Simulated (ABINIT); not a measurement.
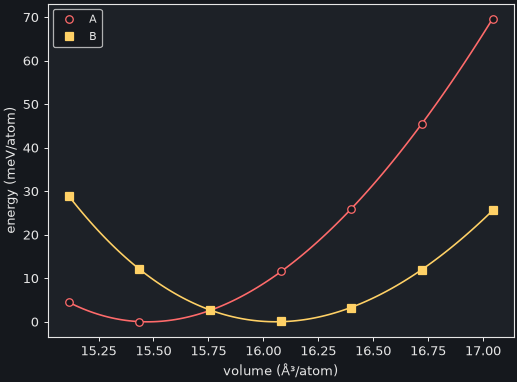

The figure compares two calculations of the energy against volume, each curve from its own zero. The first is for TiPd, space group Pm-3m (No. 221).

The cell holds 2 atoms.

How it was computed, with ABINIT 10.8.3: plane-wave DFT, no spin polarisation; energies at scaled volumes of the given cell, shape and fractions fixed, counted from the fit's minimum, third-order Birch-Murnaghan fit. Level: WC.

- k mesh: 8×8×8
- occupations: Fermi–Dirac
- smearing width: 0.05 eV
- potentials: JTH PAW PBE v2.0
- wave cutoff: 598.7 eV
- program settings: ecut fine grid 1197.3 eV

In the second, the level changes from WC to PBE.

Q: Which of A and B is the second calculation, and what did the change do?

A: B. The equilibrium volume rises from 15.47 to 16.06 Å³/atom (+3.8 %) and the bulk modulus falls from 166 to 150 GPa (−10 %).

For both, limits of the calculation: pressures at fixed basis lie under the slope of the energies.

V0 and the bulk modulus come from third-order Birch–Murnaghan fits.

Wall time of the runs with 2 atoms in the input: PBE equation of state, 5.9 min; WC equation of state, 6.7 min. They ran on one thread of Arm Neoverse V1. Launch command: `abinit run.abi > log 2>&1`. The times give a sense of scale, and aren't a controlled comparison. The hosts were shared with other jobs.
